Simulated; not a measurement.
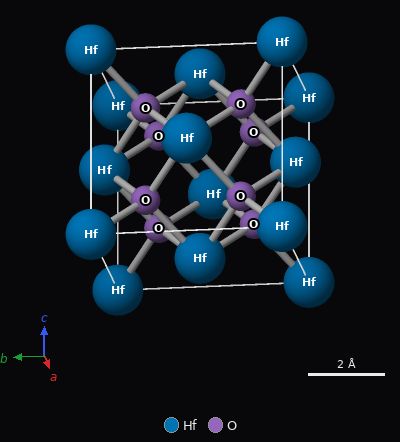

*The structure as given in the input (ball-and-stick view of the cell 4 times as large as that of the calculation, set on its symmetry axes, seen at an oblique angle). An atom can appear more than once, as a periodic image.*

**Run report: HfO₂, geometry relaxation (part 1 of 2)**

System: HfO₂ (Fm-3m, 3 atoms in the cell).
Method: DFT PBE, scalar-relativistic, plane waves, PAW, PAW set soft_1, no spin polarisation.

The structure derives from an entry of the Crystallography Open Database.

What the program printed
```
Engine: dft, aarch64-unknown-linux-gnu
Pseudopotentials: kind: paw
Pseudopotential: Hf, paw, valence charge 26, recommended cutoff 420 eV (normal), [file]
Pseudopotential: O, paw, valence charge 6, recommended cutoff 420 eV (normal), [file]
Functional definition: PBE
  parameter kappa = 0.804
  parameter beta = 0.06672455060314922
  exchange = pbe_x(kappa = kappa, mu = beta*pi^2/3)
  correlation = pbe_c(beta = beta)
Crystal: 3 atoms, lattice volume = 33.456 Å³
Basis set: ecut = 420 eV, 645 PW (Γ), exchange–correlation on 50×50×50 points (8 copies of the dense FFT grid, shifted against one another)
Bands: 23, of which v1, the nominal top of the filled ones, is band 19 counted from 1 (18 counted from 0)
Symmetry: 48 space group operations
Space group: Fm-3m (ITA 225), of the structure as read, at distance tolerance 3.2e-5 Å
k-points: 29 of 512
Non-local potential: Hf, projectors of the file, l = 0: 3, l = 1: 2, l = 2: 2, l = 3: 3
Non-local potential: O, projectors of the file, l = 0: 2, l = 1: 2, l = 2: 1
PAW form: soft (Blöchl's): semilocal exchange-correlation on the pseudo side does not see the compensation charge
PAW one-centre angular grid: Hf, 590 points (default); XC on 64 Gauss nodes
PAW one-centre angular grid: O, 110 points (default); XC on 64 Gauss nodes
Initial density: superposition of atomic densities (chi_scale 0.1, normalization cell, long waves kept (reshape's long-wave potential 0.00 eV rms))
Initial wavefunctions: pseudopotential atomic-orbital guess
Functional: x = pbe(κ = 0.804, μ = 0.2195149727645171), c = pbe(β = 0.06672455060314922)
SCF iter   1: F=—  HF=-16862.734211 eV  |F-HF|=—  |Δ(HF+E_count)|=         —  Δρ=8.49e-2  dr2=1.75e0  ethr=3.10e-3  ⟨swp⟩=4.8  Hψ=2511  notcnv=0
preconditioner: auto → none  [insulator: Δε(μ)=3.185 eV  Ē_g=19.162 eV  σ=0.020 eV  W_gap=1.00  n_scr=14 (ndim 8)  ℏωp=38.5 eV  f_vac=0.004  D(μ)=0.00/eV (n_scr^D=0)  ε∞_Penn≈5.0]
SCF iter   2: F=—  HF=-16862.256091 eV  |F-HF|=—  |Δ(HF+E_count)|=   4.78e-1  Δρ=2.88e-2  dr2=1.44e-1  ethr=3.10e-3  ⟨swp⟩=2.3  Hψ=1575  notcnv=0
SCF iter   3: F=—  HF=-16862.251929 eV  |F-HF|=—  |Δ(HF+E_count)|=   4.16e-3  Δρ=1.09e-2  dr2=2.06e-2  ethr=3.78e-4  ⟨swp⟩=2.0  Hψ=1159  notcnv=0
SCF iter   4: F=—  HF=-16862.251546 eV  |F-HF|=—  |Δ(HF+E_count)|=   3.83e-4  Δρ=4.46e-3  dr2=3.24e-3  ethr=5.42e-5  ⟨swp⟩=2.1  Hψ=1336  notcnv=0
SCF iter   5: F=—  HF=-16862.253925 eV  |F-HF|=—  |Δ(HF+E_count)|=   2.38e-3  Δρ=7.03e-4  dr2=1.06e-4  ethr=8.52e-6  ⟨swp⟩=2.0  Hψ=954  notcnv=0
SCF iter   6: F=—  HF=-16862.253896 eV  |F-HF|=—  |Δ(HF+E_count)|=   2.92e-5  Δρ=8.07e-5  dr2=9.82e-7  ethr=2.79e-7  ⟨swp⟩=2.0  Hψ=1218  notcnv=0
SCF iter   7: F=—  HF=-16862.253994 eV  |F-HF|=—  |Δ(HF+E_count)|=   9.77e-5  Δρ=2.74e-5  dr2=6.91e-8  ethr=2.63e-10  ⟨swp⟩=10.2  Hψ=5796  notcnv=0
SCF iter   8: F=-16862.253994 eV  HF=-16862.253994 eV  |F-HF|=5.53e-10  |Δ(HF+E_count)|=   1.50e-7  Δρ=2.27e-6  dr2=1.14e-9  ethr=1.82e-10  ⟨swp⟩=5.8  Hψ=4366  notcnv=0
SCF 1 converged in 8 iterations: F = -16862.253994 eV  dr2 = 1.14e-9
  greatest PAW one-centre occupation: 0.999 electrons in one spin orbital (limit 2), on the Hf atom at site 0 (counted from 0), in its partial waves of l = 3
relax step   1: F+E_penalty+E_count = -16862.25399376 eV  Δ(F+E_penalty+E_count) = +0.000e0 eV  max|allowed force component| = 1.542e-18 eV/Å  Δτ_max = 0.0000 Å  P = -2.388 GPa  Ω = 33.456 Å³  (8 SCF iters, dr2 threshold 1.00e-7 eV, accepted)
Crystal: 3 atoms, lattice volume = 33.061 Å³
Initial density: handed on by an earlier stage of this run
Initial wavefunctions: those handed on with the density
iter 1 solved again at ethr=2.71e-6 eV; its pass at ethr=3.10e-3 eV (dr2=1.03e-3 eV) is discarded
SCF iter   1: F=—  HF=-16862.257835 eV  |F-HF|=—  |Δ(HF+E_count)|=         —  Δρ=1.73e-3  dr2=8.31e-4  ethr=2.71e-6  ⟨swp⟩=2.0  Hψ=3601  notcnv=0
preconditioner: auto → none  [insulator: Δε(μ)=3.756 eV  Ē_g=18.225 eV  σ=0.020 eV  W_gap=1.00  n_scr=14 (ndim 8)  ℏωp=38.7 eV  f_vac=0.069  D(μ)=0.00/eV (n_scr^D=0)  ε∞_Penn≈5.5]
SCF iter   2: F=—  HF=-16862.257618 eV  |F-HF|=—  |Δ(HF+E_count)|=   2.17e-4  Δρ=6.10e-4  dr2=1.16e-4  ethr=2.19e-6  ⟨swp⟩=2.0  Hψ=1152  notcnv=0
SCF iter   3: F=—  HF=-16862.257692 eV  |F-HF|=—  |Δ(HF+E_count)|=   7.44e-5  Δρ=3.95e-4  dr2=4.32e-5  ethr=3.05e-7  ⟨swp⟩=2.2  Hψ=1102  notcnv=0
SCF iter   4: F=—  HF=-16862.257686 eV  |F-HF|=—  |Δ(HF+E_count)|=   6.25e-6  Δρ=9.02e-5  dr2=1.34e-6  ethr=1.14e-7  ⟨swp⟩=2.0  Hψ=1102  notcnv=0
SCF iter   5: F=—  HF=-16862.257686 eV  |F-HF|=—  |Δ(HF+E_count)|=   1.48e-7  Δρ=4.29e-5  dr2=3.23e-7  ethr=7.89e-10  ⟨swp⟩=10.3  Hψ=6202  notcnv=0
SCF iter   6: F=-16862.257686 eV  HF=-16862.257686 eV  |F-HF|=9.34e-9  |Δ(HF+E_count)|=   2.86e-7  Δρ=5.87e-6  dr2=6.68e-9  ethr=7.89e-10  ⟨swp⟩=9.3  Hψ=4752  notcnv=0
SCF 2 converged in 6 iterations: F = -16862.257686 eV  dr2 = 6.68e-9
relax step   2: F+E_penalty+E_count = -16862.25768631 eV  Δ(F+E_penalty+E_count) = -3.693e-3 eV  max|allowed force component| = 1.060e-17 eV/Å  Δτ_max = 0.0000 Å  P = +0.555 GPa  Ω = 33.061 Å³  energy of the carried Pulay correction = +1.397e-3 eV  (6 SCF iters, dr2 threshold 3.00e-7 eV, accepted)
Crystal: 3 atoms, lattice volume = 33.135 Å³
iter 1 solved again at ethr=9.74e-8 eV; its pass at ethr=3.10e-3 eV (dr2=3.70e-5 eV) is discarded
SCF iter   1: F=—  HF=-16862.257465 eV  |F-HF|=—  |Δ(HF+E_count)|=         —  Δρ=3.32e-4  dr2=2.99e-5  ethr=9.74e-8  ⟨swp⟩=2.0  Hψ=3508  notcnv=0
preconditioner: auto → none  [insulator: Δε(μ)=3.745 eV  Ē_g=18.204 eV  σ=0.020 eV  W_gap=1.00  n_scr=14 (ndim 8)  ℏωp=38.7 eV  f_vac=0.071  D(μ)=0.00/eV (n_scr^D=0)  ε∞_Penn≈5.5]
SCF iter   2: F=—  HF=-16862.257551 eV  |F-HF|=—  |Δ(HF+E_count)|=   8.60e-5  Δρ=1.20e-4  dr2=4.54e-6  ethr=7.88e-8  ⟨swp⟩=2.0  Hψ=1102  notcnv=0
SCF iter   3: F=—  HF=-16862.257550 eV  |F-HF|=—  |Δ(HF+E_count)|=   8.51e-7  Δρ=7.44e-5  dr2=1.51e-6  ethr=1.20e-8  ⟨swp⟩=2.1  Hψ=1076  notcnv=0
SCF iter   4: F=-16862.257550 eV  HF=-16862.257550 eV  |F-HF|=1.86e-8  |Δ(HF+E_count)|=   2.40e-7  Δρ=1.58e-5  dr2=4.25e-8  ethr=7.89e-10  ⟨swp⟩=7.0  Hψ=4955  notcnv=0
SCF 3 converged in 4 iterations: F = -16862.257550 eV  dr2 = 4.25e-8
relax step   3: F+E_penalty+E_count = -16862.25754955 eV  Δ(F+E_penalty+E_count) = +1.368e-4 eV  max|allowed force component| = 3.662e-18 eV/Å  Δτ_max = 0.0000 Å  P = -0.009 GPa  Ω = 33.135 Å³  energy of the carried Pulay correction = +1.135e-3 eV  (4 SCF iters, dr2 threshold 3.00e-7 eV, accepted)
Initial wavefunctions: pseudopotential atomic-orbital guess (no wavefunctions were taken with the density)
iter 1 solved again at ethr=2.64e-8 eV; its pass at ethr=3.10e-3 eV (dr2=1.00e-5 eV) is discarded
SCF iter   1: F=—  HF=-16862.256560 eV  |F-HF|=—  |Δ(HF+E_count)|=         —  Δρ=6.20e-5  dr2=1.72e-7  ethr=2.64e-8  ⟨swp⟩=3.9  Hψ=5020  notcnv=0
preconditioner: auto → none  [insulator: Δε(μ)=3.746 eV  Ē_g=18.206 eV  σ=0.020 eV  W_gap=1.00  n_scr=14 (ndim 8)  ℏωp=38.7 eV  f_vac=0.069  D(μ)=0.00/eV (n_scr^D=0)  ε∞_Penn≈5.5]
SCF iter   2: F=—  HF=-16862.256657 eV  |F-HF|=—  |Δ(HF+E_count)|=   9.76e-5  Δρ=3.09e-5  dr2=8.14e-8  ethr=4.53e-10  ⟨swp⟩=2.1  Hψ=1222  notcnv=0
SCF iter   3: F=—  HF=-16862.256658 eV  |F-HF|=—  |Δ(HF+E_count)|=   8.50e-8  Δρ=1.66e-5  dr2=3.87e-8  ethr=2.14e-10  ⟨swp⟩=2.2  Hψ=1119  notcnv=0
SCF iter   4: F=—  HF=-16862.256658 eV  |F-HF|=—  |Δ(HF+E_count)|=   8.69e-9  Δρ=2.49e-6  dr2=6.37e-10  ethr=1.02e-10  ⟨swp⟩=2.0  Hψ=1106  notcnv=0
SCF iter   5: F=—  HF=-16862.256658 eV  |F-HF|=—  |Δ(HF+E_count)|=  7.97e-10  Δρ=6.21e-7  dr2=5.65e-11  ethr=1.68e-12  ⟨swp⟩=2.0  Hψ=1216  notcnv=0
SCF iter   6: F=-16862.256658 eV  HF=-16862.256658 eV  |F-HF|=0.00e0  |Δ(HF+E_count)|=  1.09e-11  Δρ=2.35e-7  dr2=1.01e-11  ethr=1.00e-12  ⟨swp⟩=6.6  Hψ=3547  notcnv=0
SCF 4 converged in 6 iterations: F = -16862.256658 eV  dr2 = 1.01e-11
relax step   4: F+E_penalty+E_count = -16862.25665751 eV  Δ(F+E_penalty+E_count) = +8.920e-4 eV  max|allowed force component| = 4.048e-18 eV/Å  Δτ_max = 0.0000 Å  P = -0.067 GPa  Ω = 33.135 Å³  stress off target by 6.69e-2 GPa  SCF on the basis re-selected at this cell (its energy is not comparable with the rows above)  (6 SCF iters)
basis re-selected at this cell: Δ(F+E_penalty+E_count) = +8.920e-4 eV, ΔP = -0.058 GPa vs the last step (what re-selecting the basis moved, of the pressure what is left beyond the Pulay correction that the steps carried, after the strain that the cell walked since its last selection, with what the two solves' SCF thresholds leave and, on support functions, any second-order correction that the steps lacked; it is no measure of the basis error at this ecutwfc). This SCF's stress stands 6.69e-2 GPa from its target on what of the cell is left free (relax.cell.stress_tol is 5.00e-2 GPa) and its largest allowed force component is 4.05e-18 eV/Å (relax.f_tol is 5.00e-3 eV/Å): not within both, so this SCF does not close the relaxation
Crystal: 3 atoms, lattice volume = 33.126 Å³
iter 1 solved again at ethr=1.30e-9 eV; its pass at ethr=3.10e-3 eV (dr2=4.92e-7 eV) is discarded
SCF iter   1: F=—  HF=-16862.256597 eV  |F-HF|=—  |Δ(HF+E_count)|=         —  Δρ=3.72e-5  dr2=3.94e-7  ethr=1.30e-9  ⟨swp⟩=2.0  Hψ=3505  notcnv=0
preconditioner: auto → none  [insulator: Δε(μ)=3.747 eV  Ē_g=18.207 eV  σ=0.020 eV  W_gap=1.00  n_scr=14 (ndim 8)  ℏωp=38.7 eV  f_vac=0.069  D(μ)=0.00/eV (n_scr^D=0)  ε∞_Penn≈5.5]
SCF iter   2: F=—  HF=-16862.256690 eV  |F-HF|=—  |Δ(HF+E_count)|=   9.31e-5  Δρ=1.03e-5  dr2=2.95e-8  ethr=1.04e-9  ⟨swp⟩=2.0  Hψ=1212  notcnv=0
SCF iter   3: F=-16862.256690 eV  HF=-16862.256690 eV  |F-HF|=4.71e-9  |Δ(HF+E_count)|=   3.29e-9  Δρ=6.06e-6  dr2=1.05e-8  ethr=2.94e-11  ⟨swp⟩=7.8  Hψ=4325  notcnv=0
SCF 5 converged in 3 iterations: F = -16862.256690 eV  dr2 = 1.05e-8
relax step   5: F+E_penalty+E_count = -16862.25669005 eV  Δ(F+E_penalty+E_count) = -3.254e-5 eV  max|allowed force component| = 3.662e-18 eV/Å  Δτ_max = 0.0000 Å  P = -0.001 GPa  Ω = 33.126 Å³  energy of the carried Pulay correction = +3.069e-5 eV  (3 SCF iters, dr2 threshold 1.12e-8 eV, accepted)
iter 1 solved again at ethr=2.55e-8 eV; its pass at ethr=3.10e-3 eV (dr2=9.69e-6 eV) is discarded
SCF iter   1: F=—  HF=-16862.256593 eV  |F-HF|=—  |Δ(HF+E_count)|=         —  Δρ=4.57e-6  dr2=4.96e-9  ethr=2.55e-8  ⟨swp⟩=3.9  Hψ=5014  notcnv=0
SCF iter   2: F=—  HF=-16862.256690 eV  |F-HF|=—  |Δ(HF+E_count)|=   9.75e-5  Δρ=4.20e-6  dr2=4.33e-9  ethr=1.30e-11  ⟨swp⟩=3.4  Hψ=1742  notcnv=0
SCF iter   3: F=—  HF=-16862.256690 eV  |F-HF|=—  |Δ(HF+E_count)|=  9.97e-10  Δρ=3.63e-6  dr2=2.70e-9  ethr=1.14e-11  ⟨swp⟩=2.0  Hψ=1102  notcnv=0
SCF iter   4: F=—  HF=-16862.256690 eV  |F-HF|=—  |Δ(HF+E_count)|=  5.42e-10  Δρ=1.02e-6  dr2=1.19e-10  ethr=7.11e-12  ⟨swp⟩=2.0  Hψ=1037  notcnv=0
SCF iter   5: F=-16862.256690 eV  HF=-16862.256690 eV  |F-HF|=0.00e0  |Δ(HF+E_count)|=  1.67e-10  Δρ=1.22e-7  dr2=2.75e-12  ethr=1.00e-12  ⟨swp⟩=5.7  Hψ=3748  notcnv=0
SCF 6 converged in 5 iterations: F = -16862.256690 eV  dr2 = 2.75e-12
relax step   6: F+E_penalty+E_count = -16862.25669005 eV  Δ(F+E_penalty+E_count) = -4.311e-9 eV  max|allowed force component| = 1.927e-18 eV/Å  Δτ_max = 0.0000 Å  P = -0.002 GPa  Ω = 33.126 Å³  stress off target by 1.82e-3 GPa  SCF on the basis re-selected at this cell (its energy is not comparable with the rows above)  (5 SCF iters)
```

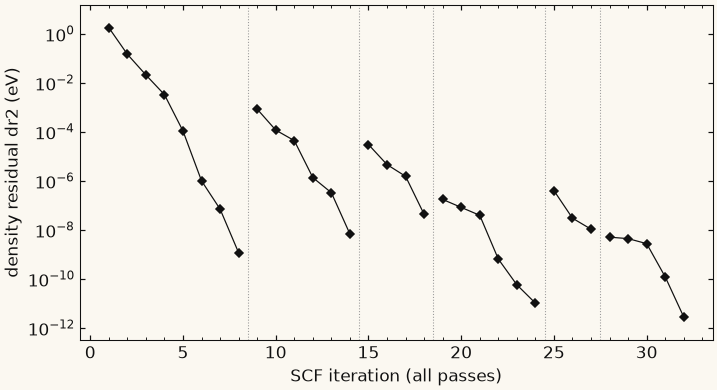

*Convergence of the self-consistent field: density residual dr2 against the SCF iteration. The dotted lines part the SCF passes of the relaxation: geometry steps, rejected trials and re-solves on a re-selected basis.*

The 6 passes take 3 to 8 iterations each, 32 in all.

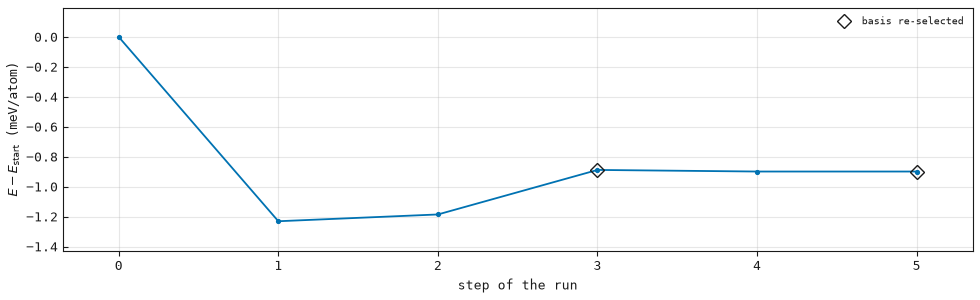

*Progress of the relaxation, step by step (the first geometry is step 0 here and step 1 in the log).*

The energy falls by 0.9 meV per atom in 3 geometry steps. All forces vanish by symmetry, so only the cell relaxes. The pressure goes from −2.39 to 0.00 GPa. The atoms keep their places relative to the cell (all moves are under 0.005 Å). The energy change given includes the shifts at the re-selections in mid-walk, which come without any move. A last SCF at the same geometry on a re-selected plane-wave basis shifts the energy by next to nothing (0.0 meV per atom).

Time and hardware: a run of the PBE cell relaxation behind this (3 atoms in its input) needed 17 s of wall time on one thread of Arm Neoverse N1, with a peak memory of 0.32 GiB. Launch command: `dft run input.yaml --threads 1 --pin off --max-ram 2048MiB --backend cpu --events-out ev --progress --plain --runs-dir out`. The host was shared, so the time is rough. The program was a development build.
